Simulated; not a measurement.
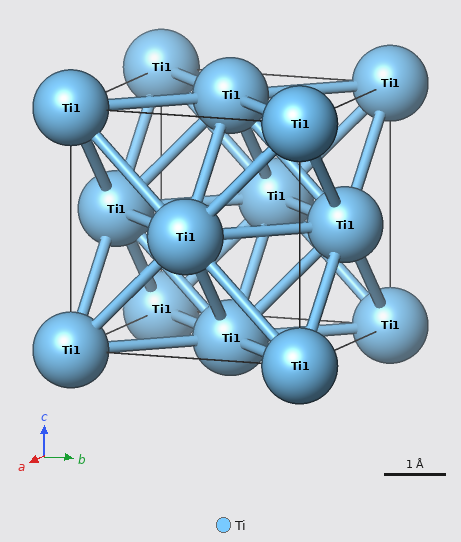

Fig. 1: The structure (ball-and-stick view of the cell 4 times as large as that of the calculation, set on its symmetry axes, seen slightly off an axis; atoms are numbered from 1 in the order of the input). An atom can appear more than once, as a periodic image. Near neighbours in the periodic cell (some may lie outside the picture): Ti has 12 Ti at 2.87 Å.

**From Ti to Zr**

System: Ti (Fm-3m, 1 atom in the cell).
Method of run A: DFT PBEsol, scalar-relativistic, plane waves, PAW, no spin polarisation.
System of run B: Zr (Fm-3m, 1 atom in the cell).

On run A: The structure derives from an entry of the Crystallography Open Database. On run B: The structure was made by swapping elements on the sites of another compound; it need not be a known phase. It belongs to a series of runs on one base structure; here: Ti -> Zr on all its sites. Text and figures count atoms from 1; the logs count them from 0 in places.

Input, run A:
```yaml
crystal:
  lattice:
    - [0.0, 2.03, 2.03]
    - [2.03, 0.0, 2.03]
    - [2.03, 2.03, 0.0]
  atoms:
    - { symbol: Ti, position: [0.0, 0.0, 0.0] }
basis:
  ecutwfc: 420
kpoints:
  mp_grid: { grid: [8, 8, 8] }
hamiltonian:
  xc: pbesol
scf:
  occupations: { method: gaussian, width: 0.1 }
output:
  forces: true
  stress: true
  eigenvalues: true
```

Command:
```bash
dft run input.yaml --threads 1 --pin off --max-ram 2560MiB --backend cpu --events-out ev --progress --plain --runs-dir out
```

Hardware: 1 thread of AMD EPYC (Zen 3), 192 GiB of memory available, shared host.

Output, shortened to warnings, some set-up lines, iterations and results (run A):
```
Basis set: ecut = 420 eV, 331 PW (Γ), exchange–correlation on 40×40×40 points (8 copies of the dense FFT grid, shifted against one another)
Symmetry: 48 space group operations
k-points: 29 of 512
Initial density: superposition of atomic densities (neutral atoms: chi_scale 0, normalization atom), corrected by the library's trained network
[...]
SCF iter   1: F=—  HF=-2473.842293 eV  |F-HF|=—  |Δ(HF+E_count)|=         —  Δρ=7.86e-3  dr2=7.88e-3  ethr=1.77e-3  ⟨swp⟩=4.3  Hψ=1506  notcnv=0
SCF iter   2: F=—  HF=-2473.839946 eV  |F-HF|=—  |Δ(HF+E_count)|=   2.35e-3  Δρ=2.84e-3  dr2=7.37e-4  ethr=6.56e-5  ⟨swp⟩=3.0  Hψ=789  notcnv=0  defer=3
SCF iter   3: F=—  HF=-2473.839767 eV  |F-HF|=—  |Δ(HF+E_count)|=   1.80e-4  Δρ=1.35e-3  dr2=9.31e-5  ethr=6.14e-6  ⟨swp⟩=2.9  Hψ=460  notcnv=0  defer=3
SCF iter   4: F=—  HF=-2473.839779 eV  |F-HF|=—  |Δ(HF+E_count)|=   1.26e-5  Δρ=1.55e-4  dr2=1.08e-6  ethr=7.76e-7  ⟨swp⟩=1.0  Hψ=287  notcnv=0  defer=3
SCF iter   5: F=-2473.839779 eV  HF=-2473.839779 eV  |F-HF|=8.46e-9  |Δ(HF+E_count)|=   2.40e-7  Δρ=1.18e-5  dr2=1.88e-8  ethr=9.03e-9  ⟨swp⟩=1.3  Hψ=297  notcnv=0  defer=3
SCF iter   6: F=-2473.839779 eV  HF=-2473.839779 eV  |F-HF|=5.00e-12  |Δ(HF+E_count)|=   4.72e-9  Δρ=1.05e-6  dr2=1.11e-10  ethr=1.57e-10  ⟨swp⟩=2.2  Hψ=918  notcnv=0
SCF 1 converged in 6 iterations: F = -2473.839779 eV  dr2 = 1.11e-10
SCF converged after 6 iterations
Free energy (F): -2473.839779 eV
Harris-Foulkes:  -2473.839779 eV  (|F-HF|=5.00e-12)
Internal energy: -2473.832778 eV  (E = F + TS)
E sigma→0 (E₀):  -2473.836279 eV
Entropy (-TS):   -0.007001 eV (-7.001 meV/atom)
Fermi energy:    13.759243 eV
--- Per-component energies (eV) ---
  E_band       = -149.929113
  E_kinetic    = 273.148607
  E_local      = -792.490914  (includes V_loc(G=0)·N_el)
  E_nonlocal   = 9.484648
  E_hartree    = 326.204972
  E_xc         = -96.903111
  E_vxc        = -121.776546  (∫ρ·V_xc dr)
  E_paw        = -1022.611546  (= ΣΔE_a)
  E_vpaw       = -170.704827  (= ΣTr[D̂ρ^β])
  E_aug_tail   = 0.000100  (compensation charges beyond the density's cutoff)
  E_ewald      = -1170.804918
  E_core_change = 0.139384  (= ΣΔE_core)
  E_smearing   = -0.007001  (= −TS)
  E_closure    = -0.000000  (closes the sum)
  Σ components = -2473.839779   (vs F -2473.839779, Δ=0.00e0)
--- Forces (eV/Å), atoms counted from 1 ---
  atom   1  Ti    -0.00000000    -0.00000000     0.00000000
  max |Σ_I F_I| component: 5.14e-32 eV/Å
--- Stress (GPa, compression-positive) ---
       -0.342974       0.000000       0.000000
       -0.000000      -0.342974       0.000000
       -0.000000      -0.000000      -0.342974
  P = ⅓ Tr σ = -0.3430 GPa (-3.430 kbar)
```

The input of run B differs as follows (lines with − go, lines with + come):
```diff
-    - [0.0, 2.03, 2.03]
-    - [2.03, 0.0, 2.03]
-    - [2.03, 2.03, 0.0]
+    - [0.0, 2.1584285594, 2.1584285594]
+    - [2.1584285594, 0.0, 2.1584285594]
+    - [2.1584285594, 2.1584285594, 0.0]
-    - { symbol: Ti, position: [0.0, 0.0, 0.0] }
+    - { symbol: Zr, position: [0.0, 0.0, 0.0] }
```

How does run B compare with run A?

The total energies belong to different systems, so their difference says nothing on which is more stable or more accurate. The pressure goes from −0.34 to 11.80 GPa. The volume per atom goes from 16.73 to 20.11 Å³. The number of SCF iterations is the same. The plane waves at Γ go from 331 to 411.

Output, shortened to warnings, some set-up lines, iterations and results (run B):
```
Basis set: ecut = 420 eV, 411 PW (Γ), exchange–correlation on 48×48×48 points (8 copies of the dense FFT grid, shifted against one another)
Symmetry: 48 space group operations
k-points: 29 of 512
Initial density: superposition of atomic densities (neutral atoms: chi_scale 0, normalization atom), corrected by the library's trained network
[...]
SCF iter   1: F=—  HF=-4128.540009 eV  |F-HF|=—  |Δ(HF+E_count)|=         —  Δρ=3.58e-3  dr2=1.40e-3  ethr=1.77e-3  ⟨swp⟩=5.0  Hψ=1619  notcnv=0
SCF iter   2: F=—  HF=-4128.539516 eV  |F-HF|=—  |Δ(HF+E_count)|=   4.93e-4  Δρ=1.64e-3  dr2=1.74e-4  ethr=1.17e-5  ⟨swp⟩=2.5  Hψ=655  notcnv=0
SCF iter   3: F=—  HF=-4128.539536 eV  |F-HF|=—  |Δ(HF+E_count)|=   1.97e-5  Δρ=3.73e-4  dr2=7.56e-6  ethr=1.45e-6  ⟨swp⟩=1.0  Hψ=286  notcnv=0
SCF iter   4: F=—  HF=-4128.539539 eV  |F-HF|=—  |Δ(HF+E_count)|=   3.13e-6  Δρ=3.84e-5  dr2=8.90e-8  ethr=6.30e-8  ⟨swp⟩=1.8  Hψ=327  notcnv=0
SCF iter   5: F=-4128.539539 eV  HF=-4128.539539 eV  |F-HF|=2.06e-10  |Δ(HF+E_count)|=   8.15e-8  Δρ=2.64e-6  dr2=4.48e-10  ethr=7.41e-10  ⟨swp⟩=2.4  Hψ=459  notcnv=0
SCF iter   6: F=-4128.539539 eV  HF=-4128.539539 eV  |F-HF|=0.00e0  |Δ(HF+E_count)|=  2.27e-10  Δρ=2.36e-7  dr2=3.20e-12  ethr=3.74e-12  ⟨swp⟩=1.8  Hψ=863  notcnv=0
SCF 1 converged in 6 iterations: F = -4128.539539 eV  dr2 = 3.20e-12
SCF converged after 6 iterations
Free energy (F): -4128.539539 eV
Harris-Foulkes:  -4128.539539 eV  (|F-HF|=0.00e0)
Internal energy: -4128.529868 eV  (E = F + TS)
E sigma→0 (E₀):  -4128.534704 eV
Entropy (-TS):   -0.009670 eV (-9.670 meV/atom)
Fermi energy:    16.220224 eV
--- Per-component energies (eV) ---
  E_band       = -65.827594
  E_kinetic    = 337.023159
  E_local      = -558.910488  (includes V_loc(G=0)·N_el)
  E_nonlocal   = 82.966475
  E_hartree    = 173.724634
  E_xc         = -161.744139
  E_vxc        = -192.076232  (∫ρ·V_xc dr)
  E_paw        = -2900.614346  (= ΣΔE_a)
  E_vpaw       = -82.279785  (= ΣTr[D̂ρ^β])
  E_aug_tail   = 0.000023  (compensation charges beyond the density's cutoff)
  E_ewald      = -1101.140908
  E_core_change = 0.165720  (= ΣΔE_core)
  E_smearing   = -0.009670  (= −TS)
  E_closure    = 0.000000  (closes the sum)
  Σ components = -4128.539539   (vs F -4128.539539, Δ=0.00e0)
--- Forces (eV/Å), atoms counted from 1 ---
  atom   1  Zr    -0.00000000     0.00000000    -0.00000000
  max |Σ_I F_I| component: 6.57e-32 eV/Å
--- Stress (GPa, compression-positive) ---
       11.804019      -0.000000       0.000000
       -0.000000      11.804019       0.000000
       -0.000000       0.000000      11.804019
  P = ⅓ Tr σ = 11.8040 GPa (118.040 kbar)
```

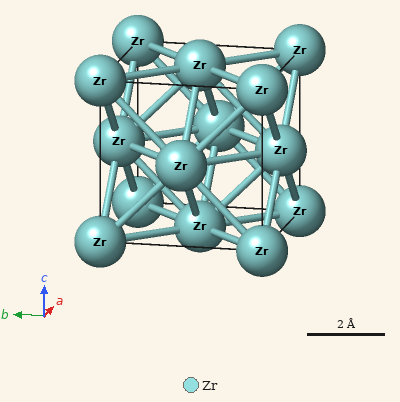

Fig. 2: The input structure of run B (ball-and-stick view of the cell 4 times as large as that of the calculation, set on its symmetry axes, seen at an oblique angle). An atom can appear more than once, as a periodic image.

The two runs side by side:

| quantity | run A | run B |
| --- | --- | --- |
| outcome | converged | converged |
| free energy per atom (eV) | −2473.8398 | −4128.5395 |
| energy per atom, smearing taken to zero (eV) | −2473.8363 | −4128.5347 |
| gap on the mesh (eV) | 0.00 | 0.00 |
| pressure (GPa) | −0.34 | 11.80 |
| volume per atom (Å³) | 16.73 | 20.11 |
| largest force (eV/Å) | 0.000 | 0.000 |
| SCF iterations | 6 | 6 |
| irreducible k-points | 29 | 29 |
| plane waves at Γ | 331 | 411 |
| wall time (shared host) | 0.73 s | 0.83 s |

For run B: The cell is under a pressure of 11.8 GPa at this level, so it is not at its volume of zero pressure.
